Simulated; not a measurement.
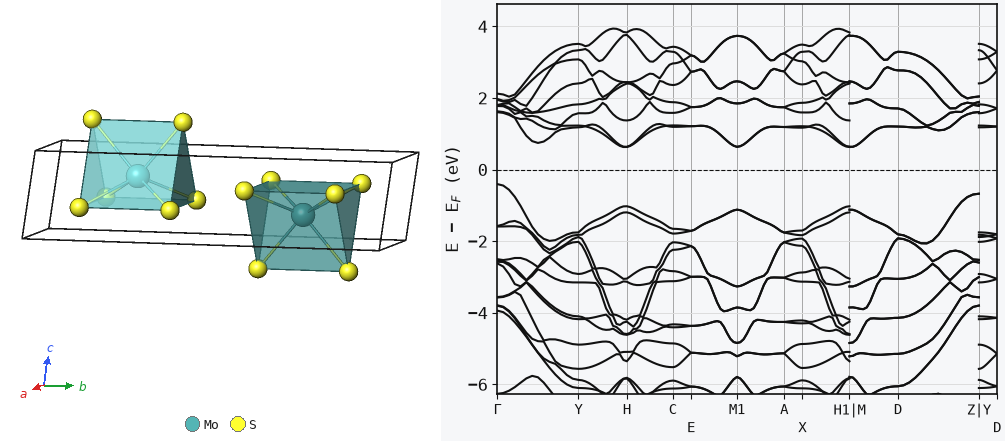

Band structure of MoS₂, space group P2_1/m (No. 11), close to Cmcm, 6 atoms in the cell (a = 3.17 Å, b = 3.14 Å, c = 12.32 Å, α = 90.00°, β = 90.00°, γ = 119.14°), beside the structure. PBEsol, built-in PAW, no spin polarisation, no spin-orbit coupling, 8×8×2 k mesh, 420 eV cutoff, Fermi-Dirac smearing of 0.05 eV. Energies are counted from the Fermi level.

The material is gapped. The gap along this path is 1.04 eV and indirect, from the valence-band top at Γ to the conduction-band bottom at H; the smallest direct gap is 1.65 eV, at H. Points of the k mesh off the path narrow it to 0.93 eV. At M1 the lowest conduction band lies only 0.01 eV higher. The top valence level at Γ is a single band, not degenerate (spin aside). The top valence band spans 1.7 eV and the lowest conduction band 1.0 eV. The direct gaps are 2.01 eV at Γ, 2.85 eV at C and 2.93 eV at Y.

Spin-orbit coupling is left out, which matters for Mo. The PAW data sets were made with another functional. The cell is under a strain of +2 % (shear). LDA, GGA and most meta-GGA functionals understate gaps. In reduced coordinates of the cell that was run, Y is (0.5, 0, 0), H is (0.667, −0.339, 0), C is (0.5, −0.5, 0), E is (0.5, −0.5, 0.5), M1 is (0.333, −0.661, 0.5), A is (0, −0.5, 0.5), X is (0, −0.5, 0), H1 is (0.333, −0.661, 0), M is (0.667, −0.339, 0.5), D is (0.5, 0, 0.5) and Z is (0, 0, 0.5).

Cost: the PBEsol band structure behind this (6 atoms in its input) took 32 s of wall time on 2 threads of Intel Xeon at 2.5 GHz (Skylake/Cascade Lake), with a peak memory of 0.69 GiB. Launch command: `dft run input.yaml --threads 2 --pin off --max-ram 5632MiB --backend cpu --events-out ev --progress --plain --runs-dir out`. The host was shared, so the time is rough. The program was a development build.
